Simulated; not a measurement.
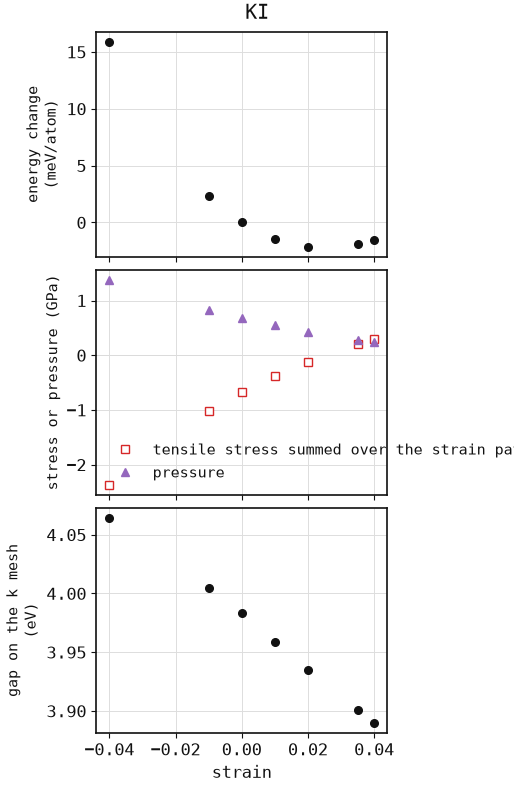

The picture above shows the energy change, tensile stress summed over the strain pattern, pressure and gap on the k mesh against strain for KI, space group Fm-3m (No. 225).

Starting cell:
```
CELL_PARAMETERS angstrom
0.00000 3.52455 3.52455
3.52455 0.00000 3.52455
3.52455 3.52455 0.00000
ATOMIC_POSITIONS crystal
K 0.00000 0.00000 0.00000
I 0.50000 0.50000 0.50000
```

Method: homogeneous strain of a crystal along one Voigt pattern with engineering shear, fractional coordinates fixed, by plane-wave density functional theory with PAW datasets, free energies less that of the undisturbed cell, pressure positive in compression; scalar-relativistic. Level: PBE, no spin polarisation.

wave cutoff 420 eV; k mesh 6×6×6; occupations Gaussian; smearing width 0.05 eV; k shift (0, 0, 0) (mesh steps); start as given; strain pattern (0, 0, 1, 0, 0, 0) (xx yy zz yz xz xy with engineering shear).

The points at strain −0.030, −0.020 and 0.030 are left out of the plot. What values does the calculation give there?

```tsv
strain	energy change (meV/atom)	tensile stress summed over the strain pattern (GPa)	pressure (GPa)	gap on the k mesh (eV)
-0.030	10.10	-1.860	1.170	4.046
-0.020	5.64	-1.415	0.988	4.026
0.030	-2.13	0.107	0.330	3.912
```

Limits of the calculation: reference crystal is not relaxed.

Cost: 10 of the runs behind this (PBE single point; inputs of 2 atoms) needed 1.8 to 3.2 s of wall time each (median 3 s), on one thread of Arm Neoverse V1. Launch command: `dft run input.yaml --threads 1 --pin off --max-ram 2560MiB --backend cpu --events-out ev --progress --plain --runs-dir out`. The hosts were shared with other jobs. The program was a development build.
